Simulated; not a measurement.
The calculation's input:

```
crystal:
  lattice:
    - [-3.2902735919, 3.2902735919, 2.6464727123]
    - [3.2902735919, -3.2902735919, 2.6464727123]
    - [3.2902735919, 3.2902735919, -2.6464727123]
  atoms:
    - { symbol: Hf, position: [0.648132, 0.160226, 0.812391] }
    - { symbol: Hf, position: [0.158228, 0.346378, 0.515568] }
    - { symbol: Hf, position: [0.359576, 0.855837, 0.20297] }
    - { symbol: Hf, position: [0.854522, 0.656425, 0.505059] }
    - { symbol: Ge, position: [0.239296, 0.241107, -0.001298] }
    - { symbol: Ge, position: [0.749175, 0.752962, -0.004153] }
hamiltonian:
  xc: pbe
  pseudopotentials: { kind: paw }
kpoints:
  mp_grid: { grid: [7, 7, 7] }
scf:
  occupations: { method: fermi_dirac, width: 0.05 }
output:
  forces: true
  stress: true
  eigenvalues: true
  write_density: true
  write_potential: true
  elf: true
  volumetric_format: npy
```

Launched as:

```sh
dft run input.yaml --threads 2 --pin off --max-ram 5120MiB --backend cpu --events-out ev --progress --plain --runs-dir out
```

Below, planes, directions and counts refer to the conventional cell (a = 5.29 Å, b = 5.35 Å, c = 5.35 Å, α = 75.85°, β = 60.37°, γ = 60.37°).

Space group P1; a structure from a database of computed crystals, not necessarily the ambient phase; changed on purpose from its base cell (atoms moved at random by about 0.05 A); not relaxed (largest force 0.8 eV/Å); computed pressure about 3 GPa in this cell.

Theory: Kohn-Sham DFT of a periodic cell, PBE, built-in PAW.

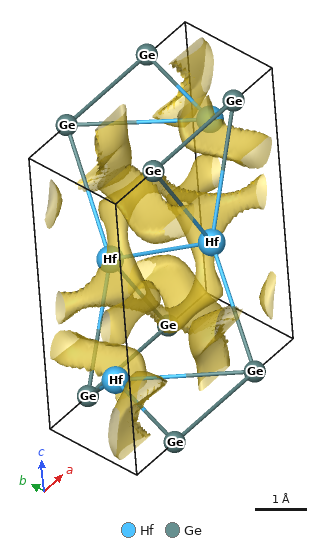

Hf$_{2}$Ge. Isosurface of the ELF at 0.55 (yellow), seen slightly off an axis. Core shells and regions of very low density are left out. Sticks mark near contacts.

In a PAW calculation such maps are meaningful between the atoms, not at the nuclei.

Describe the localisation domains.

At this value the surface marks out two regions wrapped around Ge (the valence shell of each) and channels that run through the cell in one direction, counted in one cell of 6 atoms. Regions shared between cells count once. Along the contacts the grid gives the following. Ge–Ge (2.58 Å): the ELF is about 0.50 at the midpoint. Hf–Ge (2.76 Å): the ELF peaks at about 0.50 in the valence shell of Ge, 1.1 Å from its nucleus, and is about 0.30 at the midpoint; no localised pair shows between them.

Does the calculation make it a metal, or give it a gap?

It has no gap at the Fermi level in this calculation.

Time and hardware: the PBE single point behind this (6 atoms in its input) needed 2.8 min of wall time on 2 threads of Arm Neoverse V1, with a peak memory of 1.2 GiB. The host was shared, so the time is rough. The program was a development build.
